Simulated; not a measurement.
Take the following structure.

```
Zr
1.0
     3.62000    0.00000    0.00000
     0.00000    3.62000    0.00000
     0.00000    0.00000    3.89150
Zr
2
Direct
  0.00000 0.00000 0.00000
  0.50000 0.50000 0.50000
```

Question: Say what kind of structure these coordinates give.

Answer: The element is zirconium. The structure has I4/mmm (No. 139) symmetry and a body-centred tetragonal lattice. The cell holds two atoms.

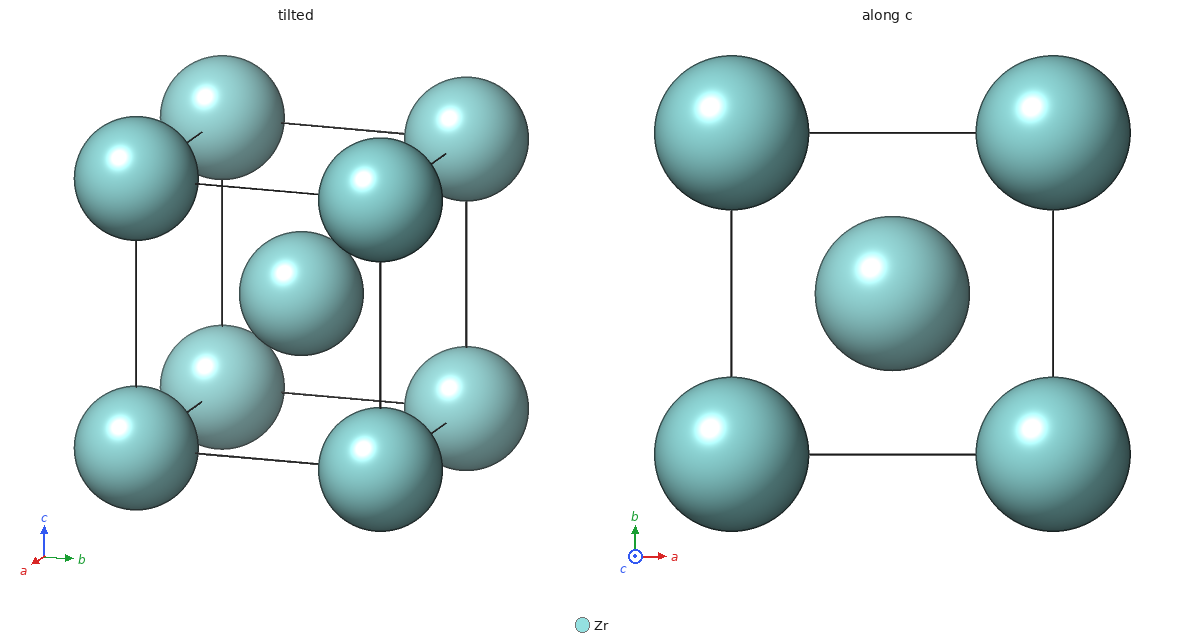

Drawn in the spheres-only manner and seen slightly off an axis and along the c axis. The wireframe shows the conventional unit cell.

Its origin is a structure as deposited in the Crystallography Open Database. The cell was then strained or its atoms displaced on purpose. It was run through an electronic-structure code as a DFT input.

At this level of theory the cell isn't at rest (stretched, at -8 GPa), so its distances can differ from those at equilibrium, the more so the softer the solid.

The r2SCAN single point behind this needed 13 s on one thread (processor not recorded). The program was a development build.
